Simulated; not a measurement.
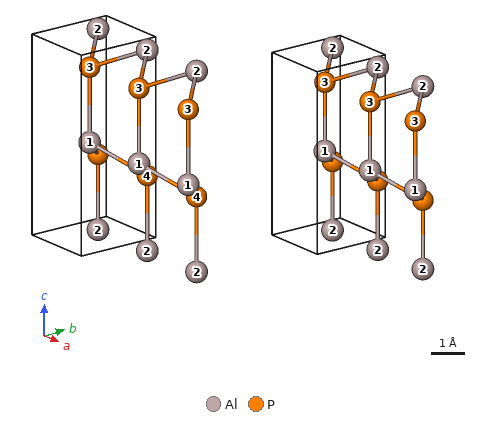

Two geometries of a crystal of AlP (a generated structure, set up in P6_3mc) (coarse preliminary run), drawn at one scale. One is the start of a relaxation, the other its converged end. Style: ball-and-stick. Shown: the cell of the calculation, repeated 3 × 1 × 1 with one cell outlined, slightly off an axis.

Theory: DFT r2SCAN, scalar-relativistic, plane waves, PAW. (plane-wave cutoff 500 eV; k-point mesh 6 × 6 × 4; occupations gaussian; smearing width 0.1 eV; no spin polarisation; cell and atoms relaxed; force threshold 0.05 eV/Å; at most 60 steps)

Which of the two is the end point?

The left one is the relaxed one. Case: Ga → Al, N → P on all its sites, cell and atoms relaxed. The largest moves relative to the cell, 0.007 Å, are those of Al1, Al2, P3 and P4. P3 goes along −c. By element the largest moves are P 0.007 Å, Al 0.007 Å. The drawn cell changes as follows: a = b 3.545 → 3.866 Å (+9.1 %), c 5.773 → 6.351 Å (+10.0 %); the volume changes by +30.9 %. Some distances before and after: Al1–P3 2.175 → 2.379 Å, Al1–P4 2.167 → 2.370 Å. The space group stays P6_3mc (No. 186). Over 4 accepted moves (5 points after the start) the energy falls by 506 meV per atom. The largest force component goes from 0.054 to 0.008 eV/Å. Pressure: 41.57 GPa at the start and 0.05 GPa at the end. At 1 point the geometry stayed and the basis and grid were re-selected for the new cell (energy shift of 0.4 meV per atom at most each time).

The r2SCAN cell relaxation behind this (4 atoms in its input) took 37 s (wall time) on one thread of Arm Neoverse V1, with a peak memory of 0.51 GiB. Launch command: `dft run input.yaml --threads 1 --pin off --max-ram 2560MiB --backend cpu --events-out ev --progress --plain --runs-dir out`. The host was shared, so the time is rough. The program was a development build.
